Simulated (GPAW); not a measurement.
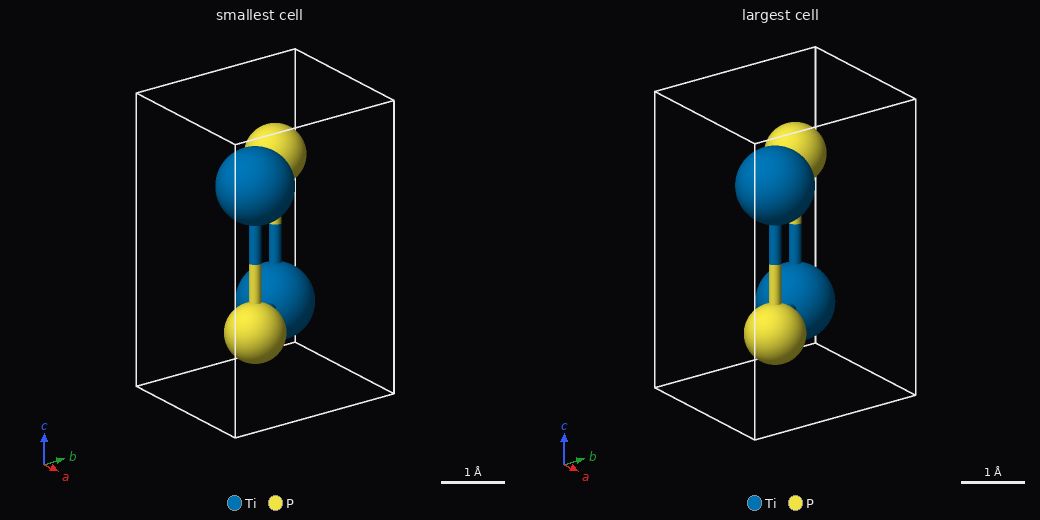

TiP, space group P6₃/mmc (No. 194), relaxed (cell and atoms, zero pressure) with five choices of dispersion term on top of PBEsol; the smallest and the largest of the relaxed conventional cells are drawn to one scale (sticks follow a distance rule). The start was a structure listed in the Materials Project. It needn't be the stable form of this composition.

Alike in all runs: GPAW 26.7.0; functional PBEsol; potentials PAW data sets generated in the run's folder for this functional; cutoff 600 eV; k mesh 5 × 5 × 4 on the run's cell of 4 atoms; occupations fermi-dirac, width 0.05 eV; no spin polarisation; no spin-orbit coupling. All runs are metallic.

```tsv
level	volume (Å³/atom)	a (Å)	c (Å)
D4	18.09	4.169	4.809
D3(BJ)-ATM	17.81	4.145	4.786
D3(BJ)	?	?	?
none	18.32	4.187	4.827
D3	17.93	4.155	4.799
```

Fill in the row of D3(BJ).

Answer. Volume 17.71 Å³/atom; a 4.137 Å; c 4.779 Å. That is the smallest volume of all.

Order the levels by the relaxed volume, smallest first.

Answer. D3(BJ) (17.71 Å³/atom), D3(BJ)-ATM (17.81 Å³/atom), D3 (17.93 Å³/atom), D4 (18.09 Å³/atom), none (18.32 Å³/atom). Rows within a few tenths of a per cent can't be told apart.

Caveat: later steps reuse the first step's grids; pairwise dispersion terms can overbind metals strongly.

Cost: 5 timed runs behind this (inputs of 4 atoms) needed 2.2 to 2.4 min of wall time each (median 2.3 min), on one thread of Arm Neoverse V1. For example: PBEsol cell relaxation, 2.2 min; PBEsol+D3 cell relaxation, 2.3 min; PBEsol+D3(BJ) cell relaxation, 2.3 min; PBEsol+D4 cell relaxation, 2.4 min. Each time covers all that its run computed. The hosts were shared with other jobs.
